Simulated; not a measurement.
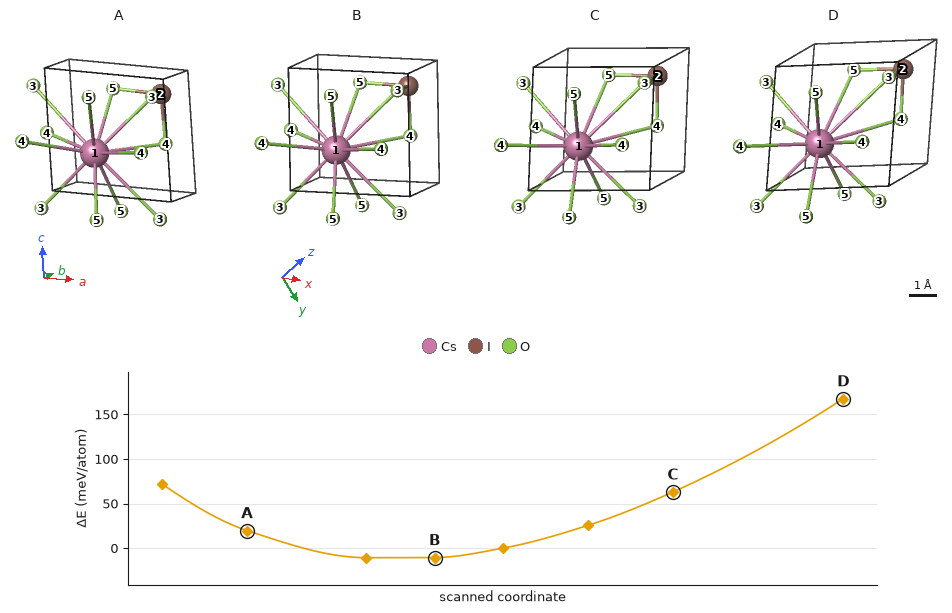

Frames of a one-coordinate scan of crystalline CsIO3 (R3m). x, y and z are the Cartesian axes of the input. The picture is a ball-and-stick view of the cell of the calculation, seen slightly off an axis.

Theory: DFT PBE, scalar-relativistic, plane waves, PAW. Set-up: plane-wave cutoff 420 eV; k-point mesh 6 × 6 × 6; occupations gaussian; smearing width 0.05 eV; no spin polarisation. Energies (free energies at the smearing named) are counted from the cell as listed in its source, which wasn't relaxed.

Which coordinate changes from frame to frame?

Answer. The ratio of the cell's length along z to its lengths across, counted as 1 for the reference, is changed at fixed volume (a c/a path), with the atoms kept at their fractional coordinates. In the frames the relative ratio is 0.85 (A), 0.96 (B), 1.10 (C), 1.20 (D). Of the computed points the lowest is at the relative ratio 0.92, −10.6 meV/atom. The unrelaxed reference is under a pressure of −2.7 GPa. The distortion keeps the space group R3m. At the relative ratio 0.80 the cell of the drawing goes a 4.670 → 4.719 Å, b 4.670 → 4.719 Å, c 4.670 → 4.719 Å, α 90.0° → 97.8°, β 90.0° → 97.8°, γ 90.0° → 97.8°.

Timing: 8 of the runs behind this (PBE single point; inputs of 5 atoms) took 15 to 16 s of wall time each (median 15 s), on one thread (processor not recorded). Launch command: `dft run input.yaml --threads 1 --pin off --max-ram 1228MiB --backend cpu --events-out ev --progress --plain --runs-dir out`. The program was a development build.
